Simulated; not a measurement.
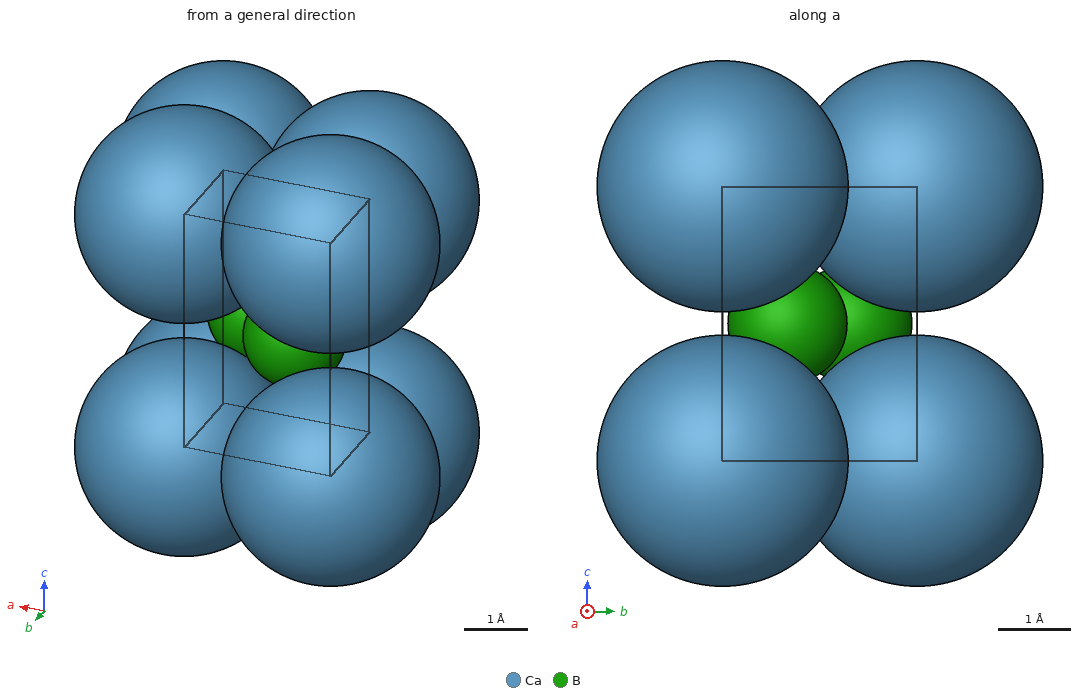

The crystal in a space-filling representation, seen from a general direction and along the a axis. The conventional unit cell is drawn as a box.

Question: Work out the formula from the picture.

Answer: CaB2. The cell holds 1 Ca, 2 B, counting shared atoms by their share.

Question: Lattice type?

Answer: Primitive hexagonal.

Question: Which known structure type is this?

Answer: AlB₂ type.

The model was built from a structure listed in the Materials Project. The cell was then strained or its atoms displaced on purpose. The program was used for an electronic-structure calculation on it.

At this level of theory the cell isn't at rest (compressed, at 14 GPa), so its distances can differ from those at equilibrium, the more so the softer the solid.

Time and hardware: the PBEsol single point behind this (3 atoms in its input) took 11 s of wall time on one thread (processor not recorded). The program was a development build.
